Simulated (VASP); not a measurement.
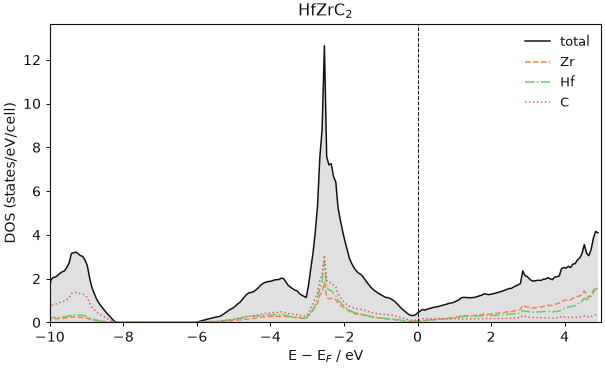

Density of states of HfZrC2, space group P4/mmm (No. 123), 4 atoms in the cell (a = 3.306 Å, c = 4.668 Å (tetragonal axes)). Level of theory: LDA, VASP PAW LDA potentials, release 64 (Zr_sv, Hf_pv, C), no spin polarisation, no spin-orbit coupling, 8×8×6 k mesh in the self-consistent step, 520 eV cutoff, Methfessel-Paxton smearing of 0.1 eV; code VASP 6.6.1. Energies are counted from the Fermi level. The partial curves are projected inside the PAW spheres; the rest of the total lies in parts that aren't drawn and between the spheres.

It is a metal. The density of states at the Fermi level is about 0.43 per eV and cell (mean within 0.25 eV), or 0.11 per atom. By projected weight, the states within 0.3 eV of the Fermi level are C (50 %), Hf (27 %) and Zr (22 %). The tallest peak in the window is at −2.5 eV.

The density of states was taken on a 12×12×9 mesh with the tetrahedron method. Spin-orbit coupling is left out, which matters for Hf. The cell comes from a database of computed structures, and whether it is the stable form of this composition wasn't checked. The cell was derived from a database entry in an earlier step, so it needn't be the measured one.

The VASP run behind this (4 atoms in its input) took 2.7 min of wall time on one MPI rank of Intel Xeon Platinum 8488C (Sapphire Rapids). The command was `mpirun -np 1 vasp_std > vasp.out`. The host was shared with other jobs.
